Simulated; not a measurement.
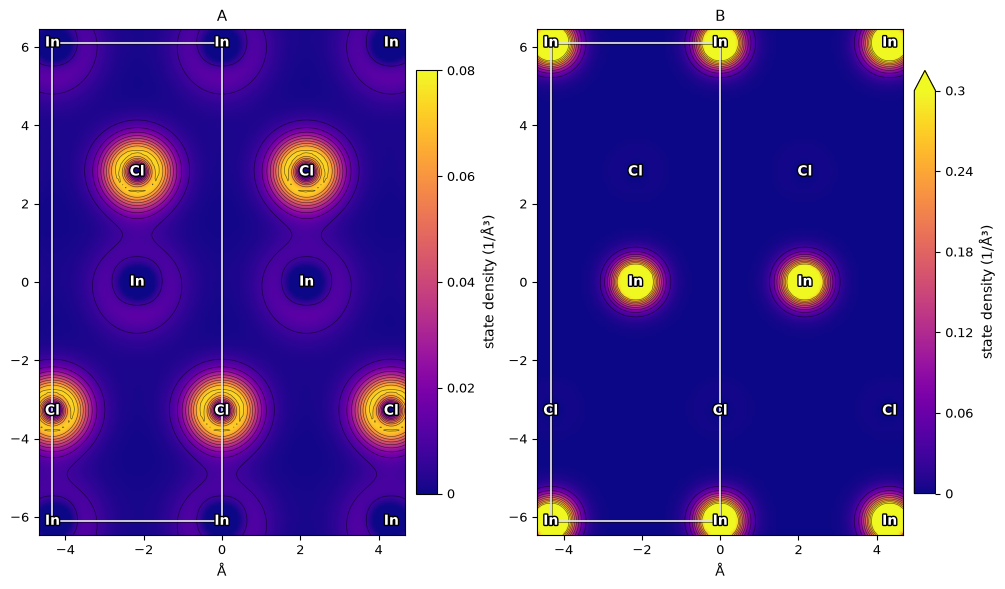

InCl: densities of the states in two energy windows, on the (001) plane of the conventional cell.

Space group Cmcm. The cell comes from a database of computed structures, not from a measurement.

Computed with DFT PBE, scalar-relativistic, plane waves, PAW.

In a PAW calculation such maps are meaningful between the atoms, not at the nuclei.

### The windows, about the valence-band maximum, are −14.04 to −13.68 eV and −6.1 to 0.0 eV. Which panel shows which?

Panel A: −6.1 to 0.0 eV, the whole upper valence band, mainly Cl 3p (70 %), In 5s (20 %) and In 5p (10 %).
Panel B: −14.04 to −13.68 eV, a separate group of bands (semicore or deep states), mainly In 4d (over 95 %).
The characters are Löwdin shares on a minimal set of atomic orbitals.

Run time: 12 s on 1 thread of Arm Neoverse V2 (shared host), peak memory 0.47 GiB.
